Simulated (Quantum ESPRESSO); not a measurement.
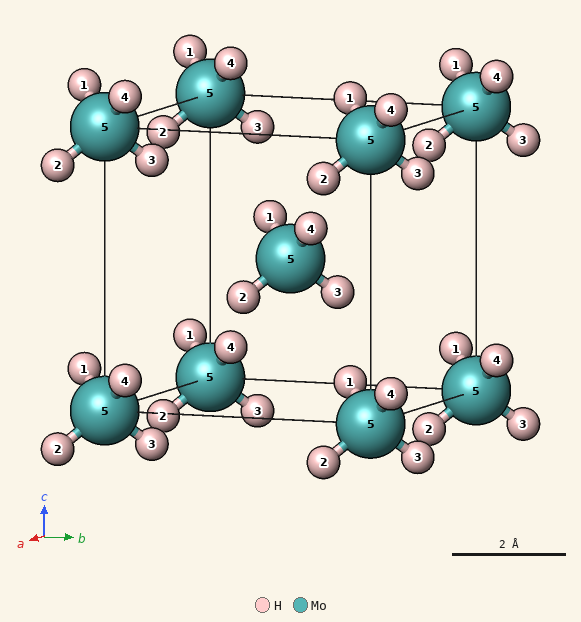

The structure (ball-and-stick view of the cell 2 times as large as that of the calculation, set on its symmetry axes, seen slightly off an axis; atoms are numbered from 1 in the order of the input). An atom can appear more than once, as a periodic image.

**Electronic-structure run, with input and output: MoH4 (part 1 of 2)**

The run: band-structure run of MoH4 (I-43m, 5 atoms in the cell). Method and program: Kohn-Sham DFT of a periodic cell, optB88-vdW, SPMS 1.0 PBE, no spin polarisation (Quantum ESPRESSO 7.5).

The structure was made by swapping elements on the sites of another compound; it need not be a known phase.

### Input
```
&CONTROL
  calculation = 'scf'
  prefix = 'pwscf'
  outdir = './tmp'
  pseudo_dir = './pseudo'
  tprnfor = .true.
  tstress = .true.
  disk_io = 'low'
/
&SYSTEM
  ibrav = 0
  nat = 5
  ntyp = 2
  ecutwfc = 70
  nbnd = 15
  input_dft = 'vdw-df-obk8'
  occupations = 'smearing'
  smearing = 'gaussian'
  degauss = 0.00367493
/
&ELECTRONS
  conv_thr = 1d-09
  electron_maxstep = 120
  mixing_beta = 0.5
/
ATOMIC_SPECIES
H      1.0080 01_H_1_1.0_1.0_pbe_v1.0.upf
Mo    95.9500 42_Mo_14_2.0_2.6_pbe_n_v1.0.upf
CELL_PARAMETERS angstrom
  -2.5371941600    2.5371941600    2.5371941600
   2.5371941600   -2.5371941600    2.5371941600
   2.5371941600    2.5371941600   -2.5371941600
ATOMIC_POSITIONS crystal
H      0.0000000000    0.0000000000    0.7463128600
H      0.7463128600    0.0000000000    0.0000000000
H      0.0000000000    0.7463128600    0.0000000000
H      0.2536871400    0.2536871400    0.2536871400
Mo     0.0000000000    0.0000000000    0.0000000000
K_POINTS automatic
8 8 8 0 0 0
```

### File bands.in
```
&CONTROL
  calculation = 'bands'
  prefix = 'pwscf'
  outdir = './tmp'
  pseudo_dir = './pseudo'
  disk_io = 'low'
  verbosity = 'high'
/
&SYSTEM
  ibrav = 0
  nat = 5
  ntyp = 2
  ecutwfc = 70
  nbnd = 15
  input_dft = 'vdw-df-obk8'
  occupations = 'smearing'
  smearing = 'gaussian'
  degauss = 0.00367493
/
&ELECTRONS
  conv_thr = 1d-08
  electron_maxstep = 120
  mixing_beta = 0.5
  diago_full_acc = .true.
/
ATOMIC_SPECIES
H      1.0080 01_H_1_1.0_1.0_pbe_v1.0.upf
Mo    95.9500 42_Mo_14_2.0_2.6_pbe_n_v1.0.upf
CELL_PARAMETERS angstrom
  -2.5371941600    2.5371941600    2.5371941600
   2.5371941600   -2.5371941600    2.5371941600
   2.5371941600    2.5371941600   -2.5371941600
ATOMIC_POSITIONS crystal
H      0.0000000000    0.0000000000    0.7463128600
H      0.7463128600    0.0000000000    0.0000000000
H      0.0000000000    0.7463128600    0.0000000000
H      0.2536871400    0.2536871400    0.2536871400
Mo     0.0000000000    0.0000000000    0.0000000000
K_POINTS crystal
60
 0.0000000000  0.0000000000  0.0000000000 1
 0.0416666667 -0.0416666667  0.0416666667 1
 0.0833333333 -0.0833333333  0.0833333333 1
 0.1250000000 -0.1250000000  0.1250000000 1
 0.1666666667 -0.1666666667  0.1666666667 1
 0.2083333333 -0.2083333333  0.2083333333 1
 0.2500000000 -0.2500000000  0.2500000000 1
 0.2916666667 -0.2916666667  0.2916666667 1
 0.3333333333 -0.3333333333  0.3333333333 1
 0.3750000000 -0.3750000000  0.3750000000 1
 0.4166666667 -0.4166666667  0.4166666667 1
 0.4583333333 -0.4583333333  0.4583333333 1
 0.5000000000 -0.5000000000  0.5000000000 1
 0.4375000000 -0.4375000000  0.5000000000 1
 0.3750000000 -0.3750000000  0.5000000000 1
 0.3125000000 -0.3125000000  0.5000000000 1
 0.2500000000 -0.2500000000  0.5000000000 1
 0.1875000000 -0.1875000000  0.5000000000 1
 0.1250000000 -0.1250000000  0.5000000000 1
 0.0625000000 -0.0625000000  0.5000000000 1
 0.0000000000  0.0000000000  0.5000000000 1
 0.0000000000  0.0000000000  0.4444444444 1
 0.0000000000  0.0000000000  0.3888888889 1
 0.0000000000  0.0000000000  0.3333333333 1
 0.0000000000  0.0000000000  0.2777777778 1
 0.0000000000  0.0000000000  0.2222222222 1
 0.0000000000  0.0000000000  0.1666666667 1
 0.0000000000  0.0000000000  0.1111111111 1
 0.0000000000  0.0000000000  0.0555555556 1
 0.0000000000  0.0000000000  0.0000000000 1
 0.0227272727  0.0227272727  0.0227272727 1
 0.0454545455  0.0454545455  0.0454545455 1
 0.0681818182  0.0681818182  0.0681818182 1
 0.0909090909  0.0909090909  0.0909090909 1
 0.1136363636  0.1136363636  0.1136363636 1
 0.1363636364  0.1363636364  0.1363636364 1
 0.1590909091  0.1590909091  0.1590909091 1
 0.1818181818  0.1818181818  0.1818181818 1
 0.2045454545  0.2045454545  0.2045454545 1
 0.2272727273  0.2272727273  0.2272727273 1
 0.2500000000  0.2500000000  0.2500000000 1
 0.2708333333  0.1875000000  0.2708333333 1
 0.2916666667  0.1250000000  0.2916666667 1
 0.3125000000  0.0625000000  0.3125000000 1
 0.3333333333  0.0000000000  0.3333333333 1
 0.3541666667 -0.0625000000  0.3541666667 1
 0.3750000000 -0.1250000000  0.3750000000 1
 0.3958333333 -0.1875000000  0.3958333333 1
 0.4166666667 -0.2500000000  0.4166666667 1
 0.4375000000 -0.3125000000  0.4375000000 1
 0.4583333333 -0.3750000000  0.4583333333 1
 0.4791666667 -0.4375000000  0.4791666667 1
 0.5000000000 -0.5000000000  0.5000000000 1
 0.2500000000  0.2500000000  0.2500000000 1
 0.2083333333  0.2083333333  0.2916666667 1
 0.1666666667  0.1666666667  0.3333333333 1
 0.1250000000  0.1250000000  0.3750000000 1
 0.0833333333  0.0833333333  0.4166666667 1
 0.0416666667  0.0416666667  0.4583333333 1
 0.0000000000  0.0000000000  0.5000000000 1
```

Run on 1 thread of AMD EPYC (Zen 5), 16 GiB of memory available, shared host.

Launch command:
```bash
OMP_NUM_THREADS=1 pw.x -in pw.in > pw.out
OMP_NUM_THREADS=1 pw.x -in bands.in > bands.out
```

### The program's output
```
This program is part of the open-source Quantum ESPRESSO suite
     for quantum simulation of materials; please cite
         "P. Giannozzi et al., J. Phys.:Condens. Matter 21 395502 (2009);
         "P. Giannozzi et al., J. Phys.:Condens. Matter 29 465901 (2017);
         "P. Giannozzi et al., J. Chem. Phys. 152 154105 (2020);
          URL
     in publications or presentations arising from this work. More details at

     IMPORTANT: XC functional enforced from input :
     Exchange-correlation= VDW-DF-OBK8
                           (   1   4  23   0   1   0   0)
     Any further DFT definition will be discarded
     Please, verify this is what you really want

     Message from routine setup:
     using ibrav=0 with symmetry is DISCOURAGED, use correct ibrav instead

     G-vector sticks info
     --------------------
     sticks:   dense  smooth     PW     G-vecs:    dense   smooth      PW
     Sum        1457    1457    471                34905    34905    6459

     Using Slab Decomposition

     bravais-lattice index     =            0
     lattice parameter (alat)  =       8.3045  a.u.
     unit-cell volume          =     440.8773 (a.u.)^3
     number of atoms/cell      =            5
     number of atomic types    =            2
     number of electrons       =        18.00
     number of Kohn-Sham states=           15
     kinetic-energy cutoff     =      70.0000  Ry
     charge density cutoff     =     280.0000  Ry
     scf convergence threshold =      1.0E-09
     mixing beta               =       0.5000
     number of iterations used =            8  plain     mixing
     Exchange-correlation= VDW-DF-OBK8
                           (   1   4  23   0   1   0   0)

     celldm(1)=   8.304494  celldm(2)=   0.000000  celldm(3)=   0.000000
     celldm(4)=   0.000000  celldm(5)=   0.000000  celldm(6)=   0.000000

     crystal axes: (cart. coord. in units of alat)
               a(1) = (  -0.577350   0.577350   0.577350 )
               a(2) = (   0.577350  -0.577350   0.577350 )
               a(3) = (   0.577350   0.577350  -0.577350 )

     reciprocal axes: (cart. coord. in units 2 pi/alat)
               b(1) = ( -0.000000  0.866025  0.866025 )
               b(2) = (  0.866025 -0.000000  0.866025 )
               b(3) = (  0.866025  0.866025  0.000000 )

     PseudoPot. # 1 for H  read from file:
     01_H_1_1.0_1.0_pbe_v1.0.upf
     Pseudo is Norm-conserving, Zval =  1.0
     Generated using ONCVPSP code by D. R. Hamann
     Using radial grid of 1160 points,  3 beta functions with:
                l(1) =   0
                l(2) =   0
                l(3) =   1

     PseudoPot. # 2 for Mo read from file:
     42_Mo_14_2.0_2.6_pbe_n_v1.0.upf
     Pseudo is Norm-conserving + core correction, Zval = 14.0
     Generated using ONCVPSP code by D. R. Hamann
     Using radial grid of 1640 points,  6 beta functions with:
                l(1) =   0
                l(2) =   0
                l(3) =   1
                l(4) =   1
                l(5) =   2
                l(6) =   2

     atomic species   valence    mass     pseudopotential
     H                 1.00     1.00800     H ( 1.00)
     Mo               14.00    95.95000     Mo( 1.00)

     24 Sym. Ops. (no inversion) found

   Cartesian axes

     site n.     atom                  positions (alat units)
         1        H      tau(   1) = (   0.4308839   0.4308839  -0.4308839  )
         2        H      tau(   2) = (  -0.4308839   0.4308839   0.4308839  )
         3        H      tau(   3) = (   0.4308839  -0.4308839   0.4308839  )
         4        H      tau(   4) = (   0.1464663   0.1464663   0.1464663  )
         5        Mo     tau(   5) = (   0.0000000   0.0000000   0.0000000  )

     number of k points=    29  Gaussian smearing, width (Ry)=  0.0037
                       cart. coord. in units 2pi/alat
        k(    1) = (   0.0000000   0.0000000   0.0000000), wk =   0.0039062
        k(    2) = (   0.1082532   0.1082532   0.0000000), wk =   0.0468750
        k(    3) = (   0.2165064   0.2165064   0.0000000), wk =   0.0468750
        k(    4) = (   0.3247595   0.3247595   0.0000000), wk =   0.0468750
        k(    5) = (  -0.4330127  -0.4330127   0.0000000), wk =   0.0234375
        k(    6) = (   0.2165064   0.1082532   0.1082532), wk =   0.0937500
        k(    7) = (   0.3247595   0.2165064   0.1082532), wk =   0.1875000
        k(    8) = (   0.4330127   0.3247595   0.1082532), wk =   0.1875000
        k(    9) = (   0.4330127   0.2165064   0.2165064), wk =   0.0937500
        k(   10) = (   0.5412659   0.3247595   0.2165064), wk =   0.0937500
        k(   11) = (   0.2165064   0.2165064   0.2165064), wk =   0.0312500
        k(   12) = (   0.3247595   0.3247595   0.2165064), wk =   0.0937500
        k(   13) = (   0.4330127   0.4330127   0.2165064), wk =   0.0468750
        k(   14) = (   0.0000000   0.0000000   0.2165064), wk =   0.0234375
        k(   15) = (   0.4330127   0.3247595   0.3247595), wk =   0.0937500
        k(   16) = (   0.0000000  -0.1082532   0.3247595), wk =   0.0937500
        k(   17) = (  -0.0000000  -0.2165064   0.4330127), wk =   0.0937500
        k(   18) = (   0.1082532  -0.1082532   0.4330127), wk =   0.0937500
        k(   19) = (  -0.8660254  -0.3247595  -0.3247595), wk =   0.0468750
        k(   20) = (  -0.7577722  -0.2165064  -0.3247595), wk =   0.1875000
        k(   21) = (  -0.6495191  -0.2165064  -0.2165064), wk =   0.0312500
        k(   22) = (   0.4330127   0.4330127   0.4330127), wk =   0.0078125
        k(   23) = (   0.0000000   0.0000000   0.4330127), wk =   0.0234375
        k(   24) = (  -0.0000000  -0.1082532   0.5412659), wk =   0.0937500
        k(   25) = (  -0.8660254  -0.2165064  -0.2165064), wk =   0.0468750
        k(   26) = (  -0.7577722  -0.1082532  -0.2165064), wk =   0.0937500
        k(   27) = (  -0.0000000  -0.0000000   0.6495191), wk =   0.0234375
        k(   28) = (  -0.8660254  -0.1082532  -0.1082532), wk =   0.0468750
        k(   29) = (  -0.8660254  -0.8660254  -0.8660254), wk =   0.0039062

     Dense  grid:    34905 G-vectors     FFT dimensions: (  45,  45,  45)

     Initial potential from superposition of free atoms

     starting charge      17.9985, renormalised to      18.0000

     %%%%%%%%%%%%%%%%%%%%%%%%%%%%%%%%%%%%%%%%%%%%%%%%%%%%%%%%%%%%%%%%%%%%%%%%
     %                                                                      %
     % You are using vdW-DF, which was implemented by the Thonhauser group. %
     % Please cite the following two papers that made this development      %
     % possible and the two reviews that describe the various versions:     %
     %                                                                      %
     %   T. Thonhauser et al., PRL 115, 136402 (2015).                      %
     %   T. Thonhauser et al., PRB 76, 125112 (2007).                       %
     %   K. Berland et al., Rep. Prog. Phys. 78, 066501 (2015).             %
     %   D.C. Langreth et al., J. Phys.: Condens. Matter 21, 084203 (2009). %
     %                                                                      %
     % If you are calculating stress with vdW-DF, please also cite:         %
     %                                                                      %
     %   R. Sabatini et al., J. Phys.: Condens. Matter 24, 424209 (2012).   %
     %                                                                      %
     %%%%%%%%%%%%%%%%%%%%%%%%%%%%%%%%%%%%%%%%%%%%%%%%%%%%%%%%%%%%%%%%%%%%%%%%

     %%%%%%%%%%%%%%%%%%%%%%%%%%%%%%%%%%%%%%%%%%%%%%%%%%%%%%%%%%%%%%%%%%%%%%%%
     %                                                                      %
     %  vdW-DF NEWS:                                                        %
     %                                                                      %
     %  * vdW-DF3 is now available. DOI: 10.1021/acs.jctc.0c00471           %
     %    use with input_dft = 'vdW-DF3-opt1' or 'vdW-DF3-opt2'             %
     %                                                                      %
     %  * Unscreened and range-separated hybrid vdW-DF-cx functionals       %
     %    DOI: 10.1063/1.4986522 and 10.1088/1361-648X/ac2ad2               %
     %    use with input_dft = 'vdW-DF-cx0'    and 'vdW-DF-ahcx'            %
     %  * Unscreened and range-separated hybrid vdW-DF2-b86r functionals    %
     %    DOI: 10.1063/1.4986522 and DOI: 10.1103/PhysRevX.12.041003        %
     %    use with input_dft = 'vdW-DF2-br0' and 'vdW-DF2-ahbr'             %
     %                                                                      %
     %%%%%%%%%%%%%%%%%%%%%%%%%%%%%%%%%%%%%%%%%%%%%%%%%%%%%%%%%%%%%%%%%%%%%%%%

     Starting wfcs are   14 randomized atomic wfcs +    1 random wfcs
```

Cost: the optB88-vdW band structure behind this (5 atoms in its input) took 2.1 min on one thread of AMD EPYC 9R45 (Zen 5). The machine was shared with other jobs, which can slow a run.
